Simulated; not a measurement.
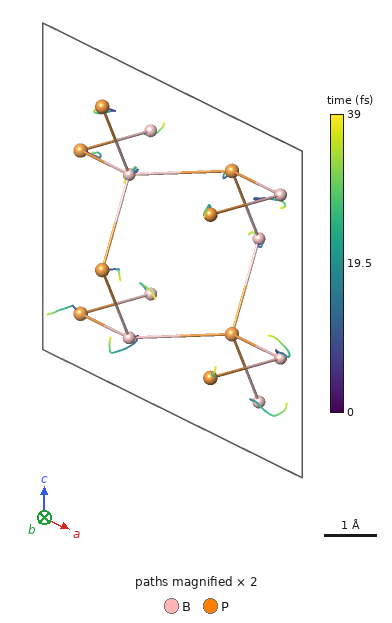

First-principles dynamics of a 16-atom cell of BP (set up in P6_3mc), 39 fs long. Lines trace each atom's path, coloured by time; spheres stand at the starting positions. The excursions are magnified 2 times. Seen along the b axis in the simulation cell.

Theory: DFT PBEsol, scalar-relativistic, plane waves, PAW. Run with plane-wave cutoff 420 eV; k-point mesh 4 × 4 × 4; Fermi-Dirac smearing 0.155 eV; volume 1.06 times that of the reference crystal; Langevin thermostat (NVT); set temperature 1800 K; time step 1.5 fs; friction 0.05 per fs.

Input
```yaml
crystal:
  lattice:
    - [-1.6254237523, 2.8153165227, -5.3938268027]
    - [-1.6254237523, 2.8153165227, 5.3938268027]
    - [6.5016950091, 1.0e-10, 0.0]
  atoms:
    - { symbol: B, position: [0.9164629967, 0.4168703367, 0.3333333333] }
    - { symbol: B, position: [0.4164629967, 0.9168703367, 0.3333333333] }
    - { symbol: B, position: [0.9164629967, 0.4168703367, 0.8333333333] }
    - { symbol: B, position: [0.4164629967, 0.9168703367, 0.8333333333] }
    - { symbol: B, position: [0.3331296633, 0.3335370033, 0.1666666667] }
    - { symbol: B, position: [0.8331296633, 0.8335370033, 0.1666666667] }
    - { symbol: B, position: [0.3331296633, 0.3335370033, 0.6666666667] }
    - { symbol: B, position: [0.8331296633, 0.8335370033, 0.6666666667] }
    - { symbol: P, position: [0.7293703367, 0.6039629967, 0.3333333333] }
    - { symbol: P, position: [0.2293703367, 0.1039629967, 0.3333333333] }
    - { symbol: P, position: [0.7293703367, 0.6039629967, 0.8333333333] }
    - { symbol: P, position: [0.2293703367, 0.1039629967, 0.8333333333] }
    - { symbol: P, position: [0.1460370033, 0.5206296633, 0.1666666667] }
    - { symbol: P, position: [0.6460370033, 0.0206296633, 0.1666666667] }
    - { symbol: P, position: [0.1460370033, 0.5206296633, 0.6666666667] }
    - { symbol: P, position: [0.6460370033, 0.0206296633, 0.6666666667] }
basis:
  ecutwfc: 420
kpoints:
  mp_grid: { grid: [4, 4, 4], shift: [0.5, 0.5, 0.5] }
hamiltonian:
  xc: pbesol
scf:
  occupations: { method: fermi_dirac, width: 0.1551 }
  lower_state_search: "off"
  convergence: { dr2_threshold: 1.0e-07 }
output:
  forces: true
  stress: true
md:
  timestep: 1.5
  n_steps: 26
  ensemble: nvt_langevin
  temperature: 1800.0
  initial_velocities: maxwell_boltzmann
  seed: 63585
  friction: 0.05
```

Launched with:
```bash
dft run input.yaml --threads 4 --pin off --max-ram 5120MiB --backend cpu --events-out ev --progress --plain --runs-dir out
```

### What do the traces tell about the motion?

Root-mean-square distances from the starting positions over the second half, with the common drift of all atoms taken out: B 0.18 Å, P 0.16 Å. The run lasts only 39 fs, too short to tell vibration from diffusion. The mean temperature in the second half is 1703 K (standard deviation 245 K). The potential energy is still drifting at the end, so the run hasn't reached equilibrium. The potential energy in the second half lies on average 165 meV per atom above the first frame. The mean pressure there is −5.6 GPa.

Cost: the PBEsol dynamics run behind this (16 atoms in its input) needed 93 s of wall time on 4 threads (processor not recorded). The program was a development build.
